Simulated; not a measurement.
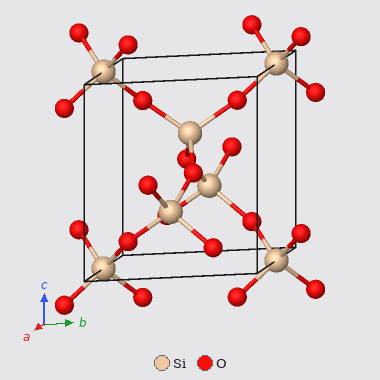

The system is SiO₂ (P6_422, No. 181; 9 atoms in the cell); the picture shows the reference structure. 
- The cell is strained homogeneously, by one strain along x and y and another along z, with fractional coordinates fixed (x along [1 0 0], z along [0 0 1] of the conventional cell).
- First axis: strain along x and y. Second axis: strain along z.
- The grid has 5 × 5 points.
- Energies: meV/atom, counted from the lowest grid point.
- Theory: DFT LDA, scalar-relativistic, plane waves, PAW. Settings: cutoff 420 eV, k-mesh 6×6×4 in the order of the run's cell vectors, gaussian smearing 0.05 eV, no spin polarisation.

Its coordinates:

```
CELL_PARAMETERS angstrom
5.03870 0.00000 0.00000
-2.51935 4.36364 0.00000
0.00000 0.00000 5.52485
ATOMIC_POSITIONS crystal
Si 0.00000 0.50000 0.33333
Si 0.50000 0.50000 0.66667
Si 0.50000 0.00000 0.00000
O 0.58439 0.79220 0.83333
O 0.79220 0.58439 0.50000
O 0.79220 0.20780 0.16667
O 0.41561 0.20780 0.83333
O 0.20780 0.41561 0.50000
O 0.20780 0.79220 0.16667
```

Range: strain along x and y from −3.0 to 3.0 %; strain along z from −3.0 to 3.0 %.

Q: Predict the map.

A: The lowest grid point is at strain along x and y = 0.0 %, strain along z = 0.0 %. No other kind of well shows on this grid. The highest grid point, strain along x and y = −3.0 %, strain along z = −3.0 %, lies 70.4 meV/atom above the lowest. Round the minimum the valley is strongly tilted: raising strain along x and y shifts the best value of strain along z downwards (coupling k₁₂/√(k₁₁k₂₂) about 0.8). The gap on the k-mesh is 5.5 eV at the lowest point and runs from 5.0 to 5.9 eV over the map.

| strain along z ↓, strain along x and y → | −3.0 | −1.5 | 0.0 | 1.5 | 3.0 |
| --- | --- | --- | --- | --- | --- |
| 3.0 | 14.4 | 4.1 | 8.9 | 27.5 | 58.8 |
| 1.5 | 20.6 | 3.6 | 2.3 | 15.4 | 41.8 |
| 0.0 | 31.9 | 7.8 | 0.0 | 7.4 | 28.6 |
| −1.5 | 48.5 | 16.8 | 2.3 | 3.5 | 19.2 |
| −3.0 | 70.4 | 30.8 | 9.1 | 3.9 | 13.7 |

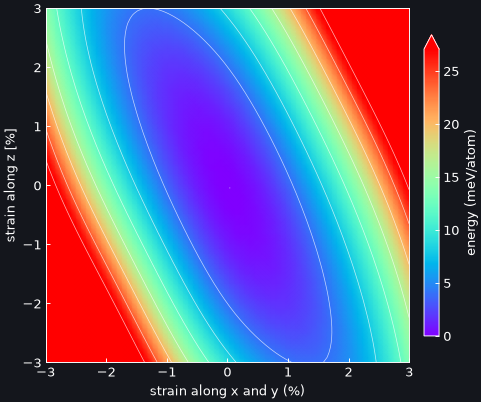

In the figure: a smooth colour map with a few white contour lines, one colour for all values above the top of the scale. Between grid points the surface is interpolated.
